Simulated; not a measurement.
System: GaN, space group P6_3mc (No. 186).

Input of the run:
```
crystal:
  lattice:
    - [3.1733086185, 0.0, 0.0]
    - [-1.5866543092, 2.7481658777, 0.0]
    - [0.0, 0.0, 5.1699942632]
  atoms:
    - { symbol: Ga, position: [0.3333333333, 0.6666666667, -0.0007953834] }
    - { symbol: Ga, position: [0.6666666667, 0.3333333333, 0.4992046166] }
    - { symbol: "N", position: [0.3333333333, 0.6666666667, 0.3757953834] }
    - { symbol: "N", position: [0.6666666667, 0.3333333333, 0.8757953834] }
basis:
  ecutwfc: 420
kpoints:
  mp_grid: { grid: [12, 12, 6] }
hamiltonian:
  xc: pbe
scf:
  occupations: { method: fixed }
output:
  eigenvalues: true
phonons:
  method: dfpt
  dielectric: true
  rigid_motions: translations
  eigenvectors: true
```

Command:
```bash
dft run input.yaml --threads 1 --pin off --max-ram 3072MiB --backend cpu --events-out ev --progress --plain --runs-dir out
```

Calculation: optical phonons of an insulator on the approach to the zone centre along x, y and z with the field of polar modes, imaginary frequencies are negative; plane waves with PAW datasets. Level: PBE, no spin polarisation.

- wave cutoff: 420 eV
- k mesh: 12×12×6
- occupations: fixed
- pressure: 8 GPa

Describe the result: the polar optical modes, transverse and longitudinal, for each direction of approach to the zone centre.

Along x the polar lines lie at 535.6, 557.9, 731.9 cm⁻¹; along y the polar lines lie at 535.6, 557.9, 731.9 cm⁻¹; along z the polar lines lie at 557.9, 726.7 cm⁻¹ (lines above 2 % of the strongest).

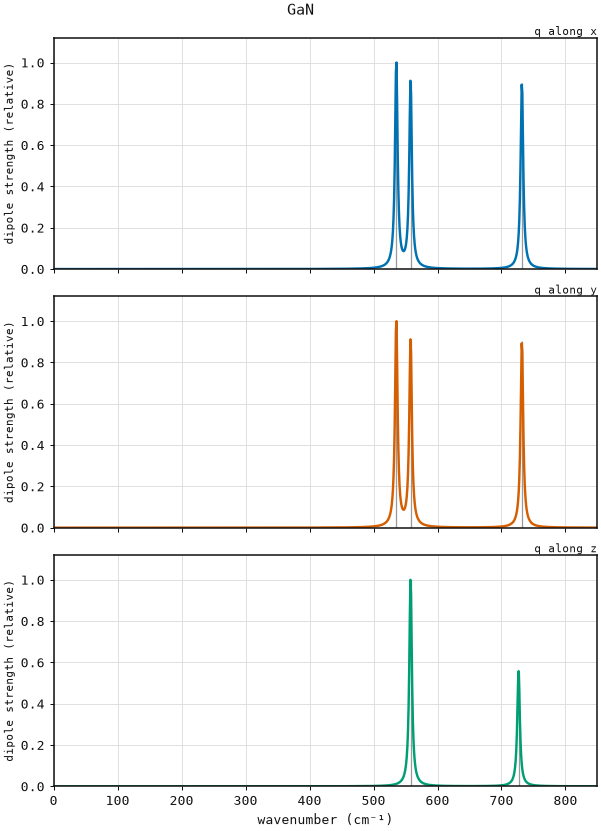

Lines are broadened by Lorentzians of 4.9 cm⁻¹ full width; each panel is scaled to its strongest line.

Keep in mind: response not fully shown to be converged on the k mesh.

Timing: the PBE phonon run behind this took 1.7 min of wall time on one thread of AMD EPYC 9R45 (Zen 5), with a peak memory of 1.4 GiB. The host was shared with other jobs. The program was a development build.
